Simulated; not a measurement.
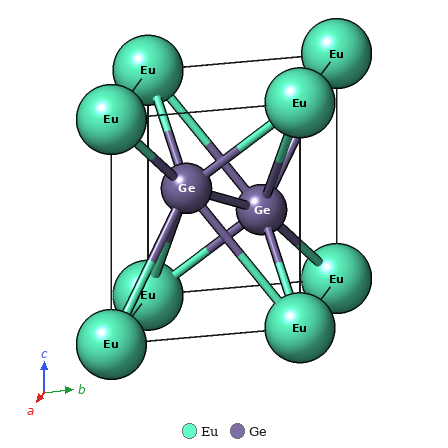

System: EuGe₂, space group P-3m1 (No. 164). The picture shows the conventional cell.

Starting cell:
```cif
data_structure
_symmetry_space_group_name_H-M 'P 1'
_symmetry_Int_Tables_number 1
_cell_length_a 4.1213
_cell_length_b 4.1213
_cell_length_c 4.7892
_cell_angle_alpha 90.000
_cell_angle_beta 90.000
_cell_angle_gamma 120.000
_cell_volume 70.45
loop_
_atom_site_label
_atom_site_type_symbol
_atom_site_fract_x
_atom_site_fract_y
_atom_site_fract_z
_atom_site_occupancy
Eu1 Eu 0.00000 0.00000 0.00000 1
Ge1 Ge 0.66667 0.33333 0.59590 1
Ge2 Ge 0.33333 0.66667 0.40410 1
```

One of the inputs:
```
crystal:
  lattice:
    - [4.1212659069, -1.0e-10, 0.0]
    - [-2.0606329534, 3.5691209712, 0.0]
    - [0.0, 0.0, 4.7891796201]
  atoms:
    - { symbol: Eu, position: [0.0, 0.0, 0.0], spin: 7.56 }
    - { symbol: Ge, position: [0.6666666667, 0.3333333333, 0.595896461] }
    - { symbol: Ge, position: [0.3333333333, 0.6666666667, 0.404103539] }
basis:
  ecutwfc: 420
  ecutrho_ratio: 4
kpoints:
  mp_grid: { grid: [6, 6, 6] }
hamiltonian:
  xc: pbesol
  hubbard:
    sites:
      - { species: Eu, l: f, u_eff: 6.0, starting_ns: start.occupation_matrices }
    ns_hold: { iters: 6 }
scf:
  occupations: { method: gaussian, width: 0.05 }
  lower_state_search: "off"
output:
  forces: true
  stress: true
  eigenvalues: true
  populations: true
magnetization:
  spin_polarized: true
relax:
  f_tol: 0.01
  max_steps: 40
  cell: { stress_tol: 0.1, fix: [volume] }
```

Launched with:
```bash
dft run input.yaml --threads 4 --pin off --max-ram 6144MiB --backend cpu --events-out ev --progress --plain --runs-dir out
```

How it was computed, with an electronic-structure code: plane-wave density functional theory, PAW datasets, Gaussian smearing 0.05 eV: equation of state, the given zero-pressure cell scaled in volume with shape and atoms relaxed (as far as symmetry leaves them free). Level: PBEsol+U, collinear spin. Hubbard U_eff: Eu 6 eV. The state reached is ferromagnetic.

```
                setting   value
exact exchange fraction       0
          fraction rule   fixed
     exchange screening   0 1/Å
            wave cutoff  420 eV
                 k mesh   6×6×6
```

V(given) is 23.48 Å³/atom.

Predict the energy above the given cell and pressure against V/V(given). The V/V(given) takes the values 0.96, 0.98, 1.00, 1.02, 1.04.

The energy above the given cell is 6.48 meV/atom at V/V(given) 0.96 and 5.47 meV/atom at 1.04; the lowest computed point is at V/V(given) 1.00 (0.00 meV/atom). The pressure falls from 2.29 GPa at V/V(given) 0.96 to −1.79 GPa at 1.04, and changes sign near 1.00. The bulk modulus is 50.5 GPa. The bulk modulus pressure slope is 5.39.

| V/V(given) | energy above the given cell (meV/atom) | pressure (GPa) |
| --- | --- | --- |
| 0.96 | 6.48 | 2.29 |
| 0.98 | 1.58 | 1.10 |
| 1.00 | 0.00 | 0.00 |
| 1.02 | 1.46 | −0.98 |
| 1.04 | 5.47 | −1.79 |

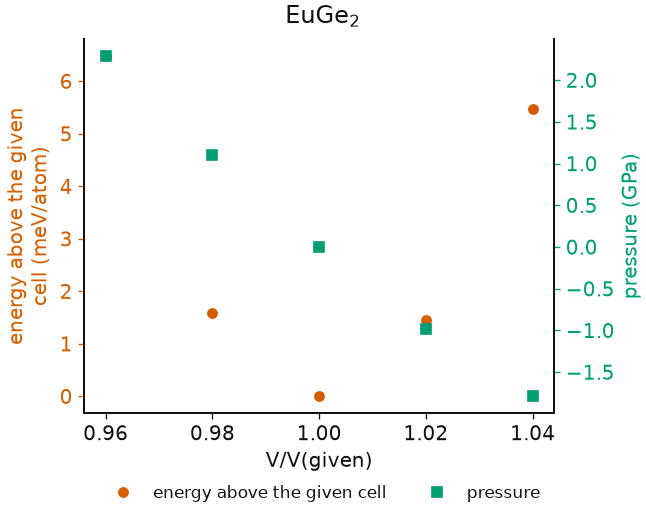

Limits of the calculation: filled bands differ between k-points; no spin-orbit coupling, which matters for these elements; state of the open shells carried from another run.

Cost: 5 of the runs behind this (PBEsol+U fixed-volume relaxation; inputs of 3 atoms) needed 8.8 to 17 s of wall time each (median 13 s), on 4 threads of Arm Neoverse V1. The hosts were shared with other jobs. The program was a development build.
